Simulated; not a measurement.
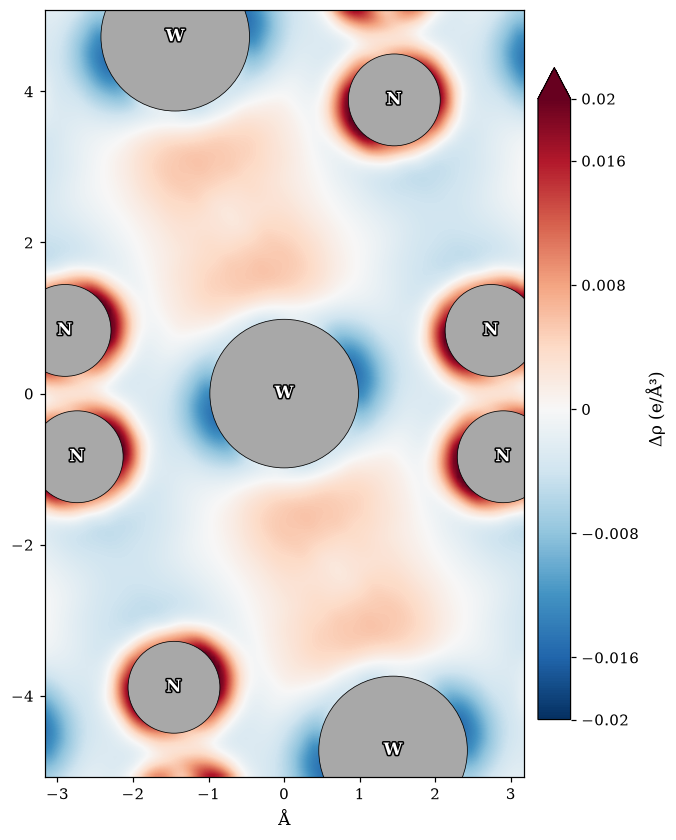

WN$_{2}$. Difference of the valence pseudo-densities of two functionals at the same geometry, on the (101̄) plane of the calculation cell: PBE less LDA.

Both computed with an electronic-structure code (plane waves, PAW), on the same k-point mesh. Grey discs cover the atomic cores.

```
W N
1.0
     2.85094    0.00000    0.00000
    -1.42547    0.82300    5.39278
     1.42547   -2.46899    0.00000
W N
1 2
Direct
  0.00000 0.00000 0.00000
  0.82300 0.46900 0.82300
  0.17700 0.53100 0.17700
```

**Where does the change of functional move the electrons?**

Against LDA, PBE gives more density around N (+0.005 e/Å³ on average at 0.8 Å from the nucleus) and a change of −0.006 e/Å³ at the midpoint of W–N.

Timing: of two timed runs behind this (inputs of 3 atoms), the shorter took 5.6 s of wall time and the longer 6.3 s, on one thread of Intel Xeon at 2.3 GHz. The hosts were shared, and the program was a development build.
